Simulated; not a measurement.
# CuCl: clusters

Aim: for CuCl, find what cutting a small cluster costs and what it does to the gap; the parent structure is relaxed first.

Program: an electronic-structure code. Level of theory: DFT PBE, scalar-relativistic, plane waves, PAW. These are calculated values, not measurements.

**1. The starting structure**

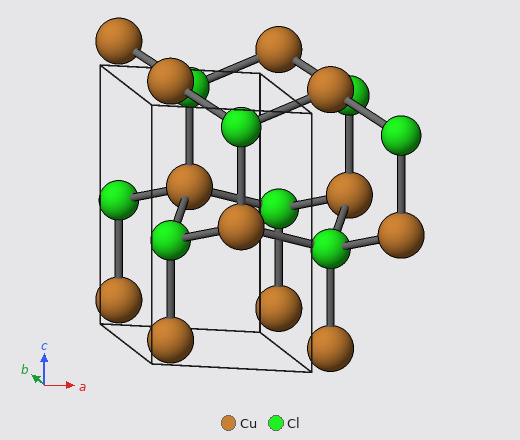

The starting structure, seen slightly off an axis (copper orange, chlorine green). 2×2×1 cells are drawn. Atoms on the faces are drawn again on the opposite ones.

Structure file:

```xyz
4
Lattice="3.9100 0.0000 0.0000 -1.9550 3.3862 0.0000 0.0000 0.0000 6.4200" Properties=species:S:1:pos:R:3 pbc="T T T"
Cu    0.0000    2.2574    0.0000
Cu    1.9550    1.1287    3.2100
Cl    0.0000    2.2574    2.4717
Cl    1.9550    1.1287    5.6817
```

The structure comes from the Crystallography Open Database.

**2. A first look at the start**

The input, input.yaml:

```yaml
crystal:
  lattice:
    - [3.91, 0.0, 0.0]
    - [-1.955, 3.3861593288, 0.0]
    - [0.0, 0.0, 6.42]
  atoms:
    - { symbol: Cu, position: [0.3333333333, 0.6666666667, 0.0], spin: 1.0 }
    - { symbol: Cu, position: [0.6666666667, 0.3333333333, 0.5], spin: 1.0 }
    - { symbol: Cl, position: [0.3333333333, 0.6666666667, 0.385] }
    - { symbol: Cl, position: [0.6666666667, 0.3333333333, 0.885] }
basis:
  ecutwfc: 420
kpoints:
  mp_grid: { grid: [6, 6, 4] }
hamiltonian:
  xc: pbe
scf:
  occupations: { method: gaussian, width: 0.1 }
  lower_state_search: "off"
output:
  forces: true
  stress: true
  eigenvalues: true
  populations: true
magnetization:
  spin_polarized: true
```

Launch:

```console
$ dft run input.yaml --threads 4 --pin off --max-ram 11264MiB --backend cpu --events-out ev --progress --plain --runs-dir out
```

Standard output, shortened:

```text
[...]
SCF converged after 16 iterations
Magnetization: 0.0000 μB (26.0000 up, 26.0000 down)
Absolute magnetization: 0.0000 μB (∫|ρ↑−ρ↓|, with the PAW one-centre terms)
Spin contamination: 0.0000 ħ² per cell (⟨S²⟩ above its minimum at these occupations)
Per-site moments (μB) at R_I (Å): [(-2.8488868217715084e-7, 0.9797305052933133), (-2.8488868192382155e-7, 0.9797305052933133), (-7.022595508318014e-7, 0.9797305052933133), (-7.022595513498204e-7, 0.9797305052933133)]
Free energy (F): -15410.806521 eV
[...]
E sigma→0 (E₀):  -15410.806517 eV
Entropy (-TS):   -0.000009 eV (-0.002 meV/atom)
Fermi energy:    6.751504 eV
[...]
--- Forces (eV/Å), atoms counted from 1 ---
  atom   1  Cu    -0.00000000    -0.00000000     0.04444578
  atom   2  Cu     0.00000000    -0.00000000     0.04444578
  atom   3  Cl     0.00000000     0.00000000    -0.04444621
  atom   4  Cl     0.00000000    -0.00000000    -0.04444621
[...]
--- Stress (GPa, compression-positive) ---
       -2.292638       0.000000      -0.000000
       -0.000000      -2.292638      -0.000000
       -0.000000      -0.000000      -2.716280
  P = ⅓ Tr σ = -2.4339 GPa (-24.339 kbar)
--- Band table (eV; the first three rows and the last of 42) ---
[...]
--- Löwdin populations: 4 sites ---
  site symbol       q [e]    m [muB]
     0     Cu     18.4079     0.0000
     1     Cu     18.4079     0.0000
     2     Cl      7.4515    -0.0000
     3     Cl      7.4515    -0.0000
  spilling = 0.005406 (of n_electrons = 52.000000)
```

It took 4.2 s on 4 threads of Intel Xeon Platinum 8488C (Sapphire Rapids), shared host; peak memory 0.46 GiB.

Per atom:

| atom | Löwdin electrons |
| --- | --- |
| Cu1 | 18.41 |
| Cu2 | 18.41 |
| Cl3 | 7.45 |
| Cl4 | 7.45 |

The Löwdin counts miss 0.28 of the 52 electrons, which the atomic orbitals do not span, so they are no charges.

The probe gives pressure -2.4 GPa, largest force 0.04 eV/Å, gap on this mesh 0.44 eV. The gap decides the next run's mesh: 12×12×6 points and a smearing of 0.02 eV.

(Part 1 of 4 ends here.)
